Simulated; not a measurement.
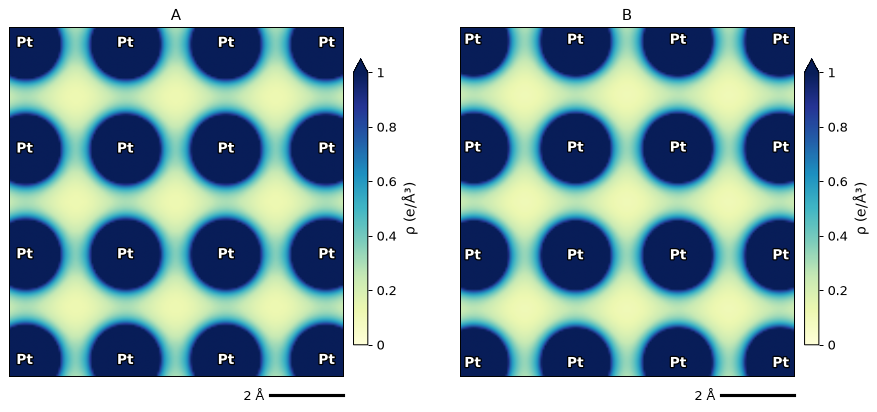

Pt. The valence electron density of two cells that differ in size, on the (101) plane of each (indices in the axes of the calculation cell), at one length scale and on one colour scale; one has 16.1 and the other 17.1 Å³ an atom.

These are results of DFT PBE, scalar-relativistic, plane waves, PAW, not measurements.

The density is the valence pseudo-density of a PAW calculation; it isn't the true density close to the nuclei.

Which is the denser cell? Describe the effect of the change.

Answer. Panel A is the smaller cell, by 6 % in volume. From the larger cell to the smaller, the shortest Pt–Pt contact goes from 2.82 to 2.77 Å, and the density at its midpoint from 0.33 to 0.37 e/Å³; the pressure goes from −16 to −5 GPa.

PAW datasets: the set soft_1.

Cost: of two timed runs behind this (PBE single point), the shorter needed 22 s of wall time and the longer 24 s, on one thread of Arm Neoverse N1. The hosts were shared with other jobs. The program was a development build.
